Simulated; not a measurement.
# Single-point calculation, with input and output: KZnF$_{3}$

System: KZnF$_{3}$ (R-3m, 5 atoms in the cell).
Method: DFT r2SCAN, scalar-relativistic, plane waves, PAW, no spin polarisation.

The structure derives from an entry of the Crystallography Open Database. It belongs to a series of runs on one base structure; here: ratio of the length along [111] to the lengths across it x 2.0, volume and fractional coordinates fixed.

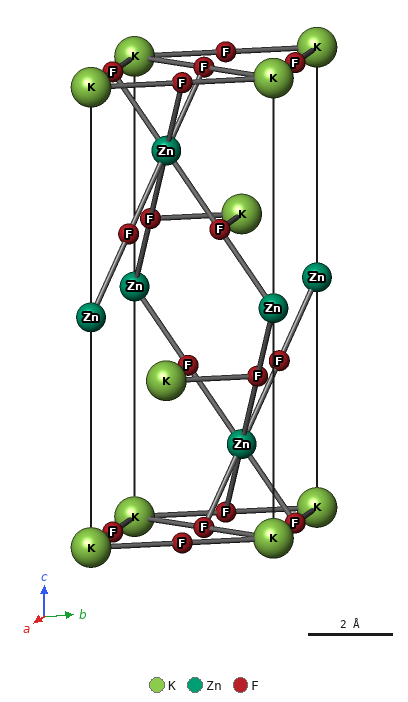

The input geometry (ball-and-stick view of the cell 3 times as large as that of the calculation, set on its symmetry axes, seen slightly off an axis). An atom can appear more than once, as a periodic image.

Summary

| quantity | value |
| --- | --- |
| outcome | converged |
| space group (tolerance 0.01 Å) | R-3m (166) |
| electrons treated | 42 |
| free energy | −7296.4362 eV |
| Fermi energy | 5.085 eV |
| gap on the k-point mesh | none (metallic) |
| pressure | 15.85 GPa |
| largest force (length of the vector) | under 0.001 eV/Å |
| hardware | 1 thread of Arm Neoverse V1, 24 GiB of memory available, shared host |
| wall time | 12 s |
| peak memory | 0.57 GiB |

Remarks

The cell is under a pressure of 15.9 GPa at this level, so it is not at its volume of zero pressure.

Input
```yaml
crystal:
  lattice:
    - [4.2859828403, 1.0714957101, 1.0714957101]
    - [1.0714957101, 4.2859828403, 1.0714957101]
    - [1.0714957101, 1.0714957101, 4.2859828403]
  atoms:
    - { symbol: K, position: [0.0, 0.0, 0.0] }
    - { symbol: Zn, position: [0.5, 0.5, 0.5] }
    - { symbol: F, position: [0.5, 0.5, 0.0] }
    - { symbol: F, position: [0.0, 0.5, 0.5] }
    - { symbol: F, position: [0.5, 0.0, 0.5] }
basis:
  ecutwfc: 500
kpoints:
  mp_grid: { grid: [6, 6, 6] }
hamiltonian:
  xc: r2scan
scf:
  occupations: { method: gaussian, width: 0.05 }
output:
  forces: true
  stress: true
  eigenvalues: true
```

Run as:
```bash
dft run input.yaml --threads 1 --pin off --max-ram 2560MiB --backend cpu --events-out ev --progress --plain --runs-dir out
```

The program's output
```
Engine: dft, aarch64-unknown-linux-gnu
Pseudopotentials: kind: paw
Pseudopotential: K, paw, valence charge 9, recommended cutoff 500 eV (meta_gga), K.paw
Pseudopotential: Zn, paw, valence charge 12, recommended cutoff 500 eV (meta_gga), Zn.paw
Pseudopotential: F, paw, valence charge 7, recommended cutoff 500 eV (meta_gga), F.paw
Functional definition: r2SCAN
  parameter k0 = 0.174
  parameter k1 = 0.065
  parameter a1 = 4.9479
  exchange = r2scan_x(k0 = k0, k1 = k1, a1 = a1)
  correlation = r2scan_c
Crystal: 5 atoms, lattice volume = 66.430 Å³
Basis set: ecut = 500 eV, 1687 PW (Γ), exchange–correlation on 144×144×144 points (64 copies of the dense FFT grid, shifted against one another)
Bands: 26, of which v1, the nominal top of the filled ones, is band 21 counted from 1 (20 counted from 0)
Symmetry: 12 space group operations
Space group: R-3m (ITA 166), of the structure as read, at distance tolerance 4.0e-5 Å
k-points: 32 of 216
Non-local potential: K, projectors of the file, l = 0: 3, l = 1: 2, l = 2: 2
Non-local potential: Zn, projectors of the file, l = 0: 2, l = 1: 2, l = 2: 3, l = 3: 1
Non-local potential: F, projectors of the file, l = 0: 2, l = 1: 2, l = 2: 1
PAW form: soft (Blöchl's): semilocal exchange-correlation on the pseudo side does not see the compensation charge
PAW frozen core: K, regenerated for the run's functional (the file was generated under x = pbe(κ = 0.804, μ = 0.2195149727645171), c = pbe(β = 0.06672455060314922))
PAW frozen core: Zn, regenerated for the run's functional (the file was generated under x = pbe(κ = 0.804, μ = 0.2195149727645171), c = pbe(β = 0.06672455060314922))
PAW frozen core: F, regenerated for the run's functional (the file was generated under x = pbe(κ = 0.804, μ = 0.2195149727645171), c = pbe(β = 0.06672455060314922))
PAW one-centre angular grid: K, 302 points (default); XC on 160 Gauss nodes
PAW one-centre angular grid: Zn, 590 points (default); XC on 261 of its mesh's 2673 points in the sphere
PAW one-centre angular grid: F, 302 points (default); XC on 160 Gauss nodes
Initial density: superposition of atomic densities (neutral atoms: chi_scale 0, normalization atom), corrected by the library's trained network
Initial wavefunctions: pseudopotential atomic-orbital guess
Functional: x = r2scan, c = r2scan; τ floored in thin density (d = 2e-4 eV/Å³)
SCF iter   1: F=—  HF=-7296.379558 eV  |F-HF|=—  |Δ(HF+E_count)|=         —  Δρ=1.61e-2  dr2=1.58e-1  dr2_τ=1.35e-1  ethr=1.77e-3  ⟨swp⟩=6.8  Hψ=4079  notcnv=0
preconditioner: auto → none  [insulator: Δε(μ)=0.619 eV  Ē_g=16.170 eV  σ=0.050 eV  W_gap=0.51  n_scr=14 (ndim 8)  ℏωp=29.5 eV  f_vac=0.168  D(μ)=0.38/eV (n_scr^D=0)  ε∞_Penn≈4.3]
SCF iter   2: F=—  HF=-7296.445203 eV  |F-HF|=—  |Δ(HF+E_count)|=   6.56e-2  Δρ=1.14e-2  dr2=3.75e-2  dr2_τ=6.46e-3  ethr=3.77e-4  ⟨swp⟩=2.7  Hψ=1875  notcnv=0  defer=31
SCF iter   3: F=—  HF=-7296.436413 eV  |F-HF|=—  |Δ(HF+E_count)|=   8.79e-3  Δρ=3.15e-3  dr2=3.19e-3  dr2_τ=3.91e-4  ethr=8.92e-5  ⟨swp⟩=2.0  Hψ=1568  notcnv=0  defer=31
SCF iter   4: F=—  HF=-7296.436337 eV  |F-HF|=—  |Δ(HF+E_count)|=   7.62e-5  Δρ=1.53e-3  dr2=5.93e-4  dr2_τ=3.74e-5  ethr=7.58e-6  ⟨swp⟩=2.0  Hψ=1124  notcnv=0  defer=31
SCF iter   5: F=—  HF=-7296.436157 eV  |F-HF|=—  |Δ(HF+E_count)|=   1.80e-4  Δρ=2.32e-4  dr2=1.63e-5  dr2_τ=3.14e-6  ethr=1.41e-6  ⟨swp⟩=2.0  Hψ=1332  notcnv=0  defer=31
SCF iter   6: F=—  HF=-7296.436159 eV  |F-HF|=—  |Δ(HF+E_count)|=   2.17e-6  Δρ=6.00e-5  dr2=1.30e-6  dr2_τ=1.98e-7  ethr=3.88e-8  ⟨swp⟩=2.3  Hψ=1140  notcnv=0  defer=31
SCF iter   7: F=-7296.436160 eV  HF=-7296.436160 eV  |F-HF|=7.79e-9  |Δ(HF+E_count)|=   3.25e-8  Δρ=1.08e-5  dr2=4.15e-8  dr2_τ=3.73e-9  ethr=2.38e-10  ⟨swp⟩=6.8  Hψ=4061  notcnv=0
SCF 1 converged in 7 iterations: F = -7296.436160 eV  dr2 = 4.15e-8
  greatest PAW one-centre occupation: 0.991 electrons in one spin orbital (limit 2), on the Zn atom at site 1 (counted from 0), in its partial waves of l = 2
```

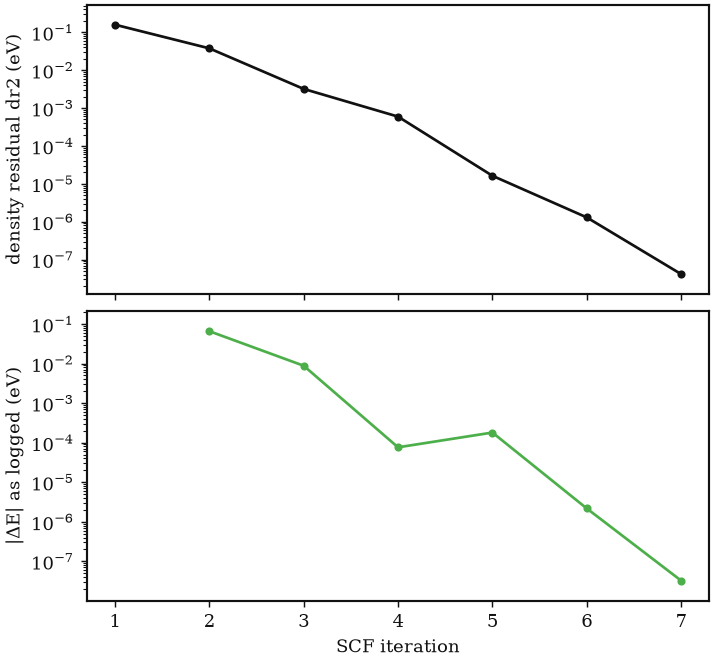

Convergence of the self-consistent field: density residual dr2 and size of the energy change against the SCF iteration. The residual falls at every step.

```
SCF converged after 7 iterations
Free energy (F): -7296.436160 eV
Harris-Foulkes:  -7296.436160 eV  (|F-HF|=7.79e-9)
Internal energy: -7296.435565 eV  (E = F + TS)
E sigma→0 (E₀):  -7296.435862 eV
Entropy (-TS):   -0.000595 eV (-0.119 meV/atom)
Fermi energy:    5.085424 eV
--- Per-component energies (eV) ---
  E_band       = -161.688722
  E_kinetic    = 1018.621749
  E_local      = -4129.492741  (includes V_loc(G=0)·N_el)
  E_nonlocal   = 857.841145
  E_hartree    = 1649.215255
  E_xc         = -495.886032
  E_vxc        = -587.733398  (∫ρ·V_xc dr)
  E_paw        = -3255.405804  (= ΣΔE_a)
  E_vpaw       = -657.686221  (= ΣTr[D̂ρ^β])
  E_aug_tail   = 0.003024  (compensation charges beyond the density's cutoff)
  E_vtau       = 38.334275  (kinetic-family band-sum trace: ∫τ·v_τ [+ j·A + Jᵃ·Aᵃ] dr)
  E_ewald      = -2940.859182
  E_core_change = -0.472978  (= ΣΔE_core)
  E_smearing   = -0.000595  (= −TS)
  E_closure    = -0.000000  (closes the sum)
  Σ components = -7296.436160   (vs F -7296.436160, Δ=0.00e0)
--- Forces (eV/Å), atoms counted from 1 ---
  atom   1  K      0.00000000    -0.00000000    -0.00000000
  atom   2  Zn    -0.00000000     0.00000000     0.00000000
  atom   3  F     -0.00000000    -0.00000000     0.00000000
  atom   4  F      0.00000000     0.00000000     0.00000000
  atom   5  F      0.00000000    -0.00000000     0.00000000
  max |Σ_I F_I| component: 3.47e-29 eV/Å
--- Stress (GPa, compression-positive) ---
       15.853290     -26.818615     -26.818615
      -26.818615      15.853290     -26.818615
      -26.818615     -26.818615      15.853290
  P = ⅓ Tr σ = 15.8533 GPa (158.533 kbar)
--- Band table (eV; the first three rows and the last of 32) ---
  k-point 0: bands = ["-23.1020", "-18.1132", "-16.9590", "-16.9590", "-6.3333", "-6.3333", "-6.1052", "-1.8175", "-1.8175", "-1.5235", "-1.5169", "-1.5169", "-0.6318", "1.0700", "1.7897", "1.7897", "2.7380", "2.7380", "3.8929", "4.7024", "5.0218", "5.0218", "13.4847", "13.4847", "13.5572", "14.3067"]
  k-point 1: bands = ["-23.0698", "-18.1172", "-17.0670", "-16.9718", "-6.2235", "-6.1081", "-6.0636", "-1.8246", "-1.8104", "-1.6475", "-1.5210", "-1.5165", "-0.3769", "1.1107", "1.6463", "1.7568", "2.4314", "2.7148", "3.6941", "4.3851", "4.9509", "5.4111", "12.0313", "12.7185", "13.7744", "15.5537"]
  k-point 2: bands = ["-23.0030", "-18.1252", "-17.2786", "-16.9971", "-6.1123", "-5.9920", "-5.4758", "-1.9146", "-1.7950", "-1.7533", "-1.5155", "-1.5146", "0.0316", "1.2288", "1.3801", "1.6805", "1.9435", "2.5520", "3.4396", "3.5513", "4.8042", "6.4461", "10.3144", "12.1135", "14.4253", "16.5575"]
  k-point 31: bands = ["-23.0848", "-18.0735", "-16.9549", "-16.9549", "-6.3747", "-6.3747", "-6.3545", "-2.2304", "-1.9982", "-1.9982", "-1.7528", "-1.7528", "-0.7583", "0.6437", "2.7443", "2.7443", "2.7580", "2.7580", "3.9061", "5.0479", "5.0479", "8.9129", "11.6483", "11.6483", "14.4764", "15.7798"]
```

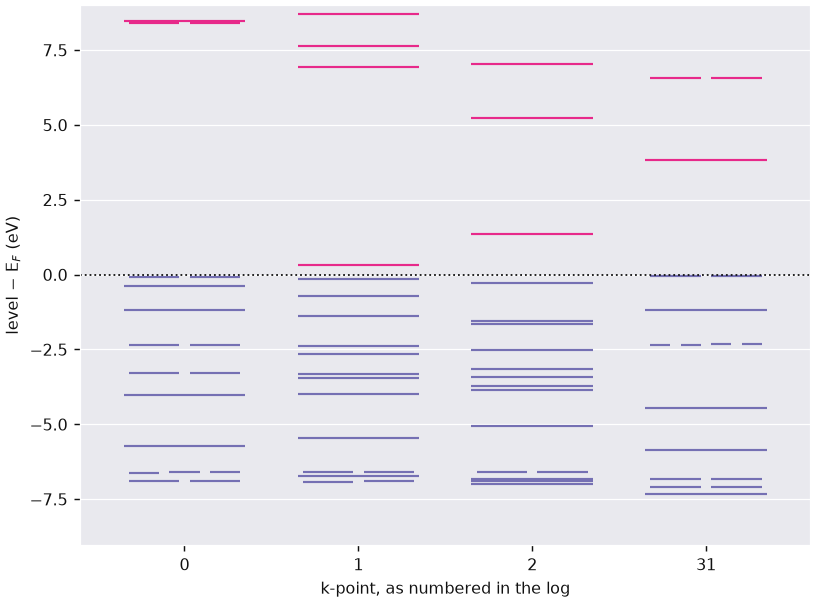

Kohn–Sham levels near the Fermi level (dotted) at the few k-points that the log prints; levels within 0.02 eV of each other stand side by side. The system is metallic on the full mesh.
